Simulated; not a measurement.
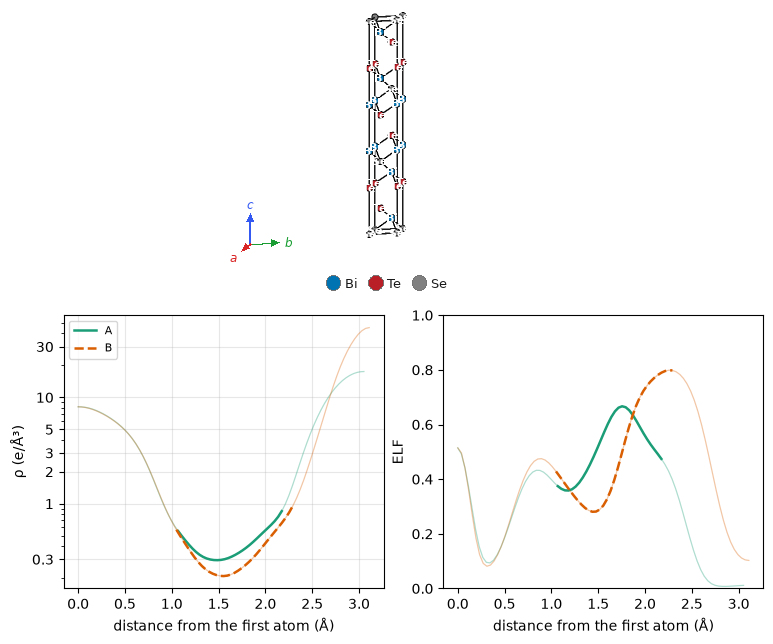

*Bi2Te2Se. Valence electron density and ELF along straight lines between neighbouring atoms. Thin, pale parts lie inside the atomic spheres. The structure is drawn too.*

Space group R-3m; a cell that goes back to a database of computed crystals (as listed there, or changed since), not necessarily the ambient phase.

Level of theory: Kohn-Sham DFT of a periodic cell, PBEsol, built-in PAW.

The density is the valence pseudo-density of a PAW calculation; it isn't the true density close to the nuclei.

Q: Which curve belongs to which contact (Bi–Se and Bi–Te)? The first atom named is at distance zero.

A: Curve A: Bi–Te (3.05 Å): the density is about 0.3 e/Å³ at the midpoint; the ELF peaks at about 0.65 in the valence shell of Te, 1.3 Å from its nucleus, and drops to about 0.35 between the two atoms. Curve B: Bi–Se (3.11 Å): ρ is about 0.21 e/Å³ halfway; the ELF is about 0.30 at the midpoint.

The run behind this (5 atoms in its input) needed 43 s on 2 threads of Arm Neoverse V1, with a peak memory of 0.96 GiB. The host was shared, so the time is rough. The program was a development build.
